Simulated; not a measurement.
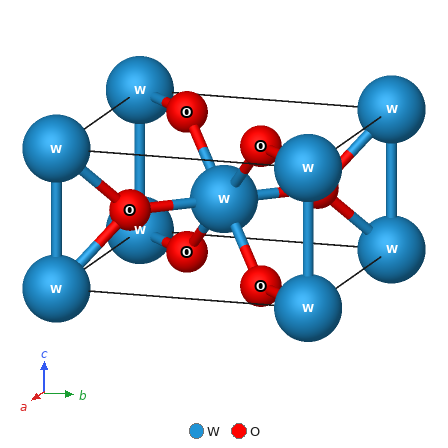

System: WO₂, space group P4_2/mnm (No. 136). The picture shows the conventional cell.

The cell holds 6 atoms.

Computed with an electronic-structure code: volume and cell lengths of one structure relaxed by several density functionals; plane waves with PAW datasets, Γ-centred k mesh. All runs: no spin polarisation.

- occupations: Gaussian
- smearing width: 0.1 eV

The space group named is that of the starting cell.

Predict the volume by functional. The cases: PBE+D3(BJ); PBE; PBEsol.

PBEsol gives 10.925 Å³/atom, PBE+D3(BJ) 11.094 Å³/atom and PBE 11.235 Å³/atom.

```tsv
functional	volume (Å³/atom)
PBE+D3(BJ)	11.094
PBE	11.235
PBEsol	10.925
```

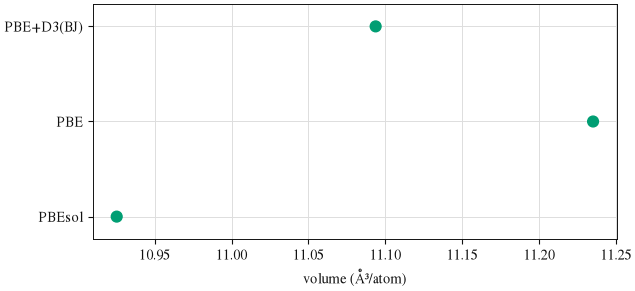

Limits of the calculation: no spin polarisation, a magnetic state may lie lower.

Run times: 3 of the runs behind this (inputs of 6 atoms) needed 89 s to 2.3 min of wall time each, on one thread of Arm Neoverse V1. The hosts were shared, so the times are rough. The program was a development build.
